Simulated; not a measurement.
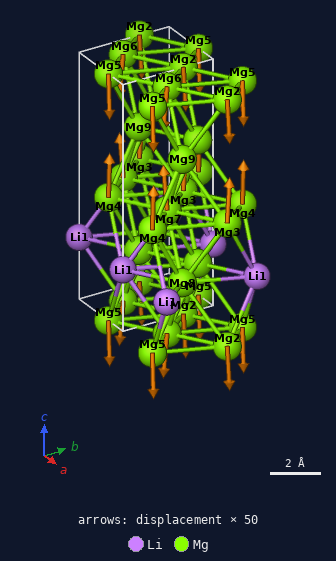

This is a relaxation of a crystal of LiMg$_{10}$ (set up in P-62m) (coarse preliminary run). The starting structure is drawn; orange arrows show the displacements (the part carried along by the change of the cell is left out), magnified 50 times.

The picture is a ball-and-stick view of the cell of the calculation, repeated 2 × 1 × 1 with one cell outlined, seen slightly off an axis.

Case: 1 of 2 Li taken out, relaxed.

Computed with DFT r2SCAN, scalar-relativistic, plane waves, PAW.

Input file:
```yaml
crystal:
  lattice:
    - [5.4693473743, 0.0, 0.0]
    - [-2.7346736871, 4.7365937683, 0.0]
    - [0.0, 0.0, 10.2004973267]
  atoms:
    - { symbol: Li, position: [0.0, 0.0, 0.25] }
    - { symbol: Mg, position: [0.0, 0.6704560663, 0.0] }
    - { symbol: Mg, position: [0.0, 0.6704560663, 0.5] }
    - { symbol: Mg, position: [0.6704560663, 0.0, 0.5] }
    - { symbol: Mg, position: [0.6704560663, 0.0, 0.0] }
    - { symbol: Mg, position: [0.3295439337, 0.3295439337, 0.0] }
    - { symbol: Mg, position: [0.3295439337, 0.3295439337, 0.5] }
    - { symbol: Mg, position: [0.6666666667, 0.3333333333, 0.25] }
    - { symbol: Mg, position: [0.6666666667, 0.3333333333, 0.75] }
    - { symbol: Mg, position: [0.3333333333, 0.6666666667, 0.25] }
    - { symbol: Mg, position: [0.3333333333, 0.6666666667, 0.75] }
basis:
  ecutwfc: 500
kpoints:
  mp_grid: { grid: [6, 6, 2] }
hamiltonian:
  xc: r2scan
scf:
  occupations: { method: gaussian, width: 0.1 }
output:
  forces: true
  stress: true
  eigenvalues: true
relax:
  adjacent_minimum: "off"
  f_tol: 0.0325
  max_steps: 70
  cell: { stress_tol: 0.24 }
```

Launched with:
```bash
dft run input.yaml --threads 2 --pin off --max-ram 5120MiB --backend cpu --events-out ev --progress --plain --runs-dir out
```

Question: What happened in the run?

Answer: Over 1 accepted move (2 points after the start) the energy falls by 1.2 meV per atom. The largest force component goes from 0.09 to 0.018 eV/Å. Pressure: −0.37 GPa at the start and −0.03 GPa at the end. The SCF was repeated once at an unchanged geometry on a basis and grid sized afresh for the cell, which shifted the energy by less than 0.05 meV per atom at most. The largest moves relative to the cell, 0.038 Å, are those of Mg2, Mg3, Mg4, Mg5, Mg6 and Mg7. Mg5 goes along −c. Li stays in place. Cell: a = b 5.469 → 5.437 Å (−0.6 %), c 10.200 → 10.203 Å (0.0 %). Volume −1.1 %. Some distances before and after: Mg2–Mg11 3.141 → 3.105 Å, Mg2–Mg10 3.141 → 3.167 Å, Mg2–Mg5 3.122 → 3.098 Å, Li1–Mg2 3.123 → 3.146 Å. The space group stays P-62m (No. 189). The run took 59 s on 2 threads of Arm Neoverse V1 (shared host), peak memory 0.94 GiB.
